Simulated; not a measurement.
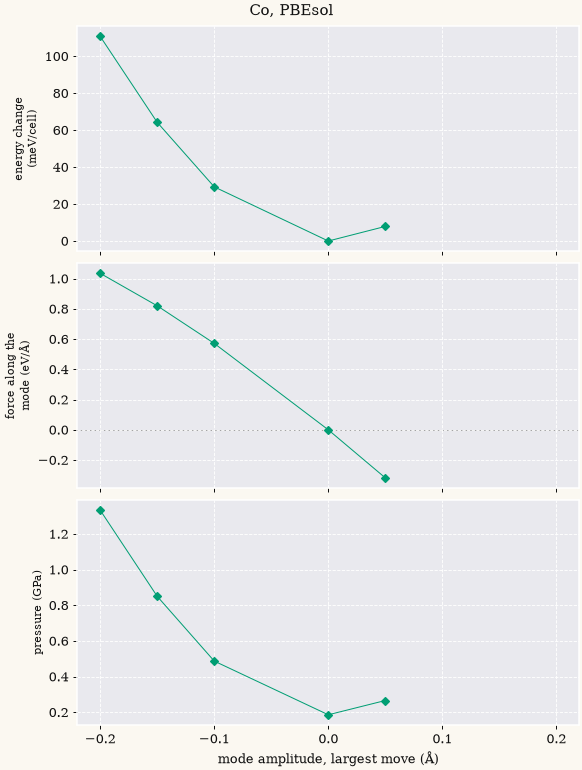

Plotted: energy change, force along the mode and pressure against mode amplitude for Co, space group P6_3/mmc (No. 194).

Starting cell:
```
CELL_PARAMETERS angstrom
2.45521 0.00000 0.00000
-1.22761 2.12628 0.00000
0.00000 0.00000 7.96484
ATOMIC_POSITIONS crystal
Co 0.00000 0.00000 0.00000
Co 0.33333 0.66667 0.25000
Co 0.00000 0.00000 0.50000
Co 0.66667 0.33333 0.75000
```

Displacement pattern for amplitude 1 (x, y, z for each atom, in the order of the cell):
| atom | x | y | z |
| --- | --- | --- | --- |
| Co1 | 0.00 | 0.00 | 0.00 |
| Co2 | 0.71 | 0.71 | 0.00 |
| Co3 | 0.00 | 0.00 | 0.00 |
| Co4 | −0.71 | −0.71 | 0.00 |

Method: a normal mode of the cell frozen into a crystal at growing amplitude, by plane-wave density functional theory with PAW datasets, free energies less that of the undisturbed cell, pressure positive in compression; scalar-relativistic. Level: PBEsol, collinear spin.

- wave cutoff: 420 eV
- k mesh: 24×24×6
- occupations: Gaussian
- smearing width: 0.15 eV
- k shift: (0, 0, 0) (mesh steps)
- start: relaxed

The points at mode amplitude 0.15 Å and 0.20 Å are left out of the plot. What values does the calculation give there?

| mode amplitude, largest move (Å) | energy change (meV/cell) | force along the mode (eV/Å) | pressure (GPa) |
| --- | --- | --- | --- |
| 0.15 | 73.7 | −1.01 | 0.927 |
| 0.20 | 133.0 | −1.36 | 1.521 |

Caveats: state may not be the lowest.

Timing: 7 of the runs behind this (PBEsol single point; inputs of 4 atoms) took 67 to 71 s of wall time each (median 68 s), on 1 to 2 threads of AMD EPYC 7R43 (Zen 3) or AMD EPYC 9R45 (Zen 5). Launch command of the longest: `dft run input.yaml --threads 2 --pin off --max-ram 5120MiB --backend cpu --events-out ev --progress --plain --runs-dir out`. The hosts were shared, and the program was a development build.
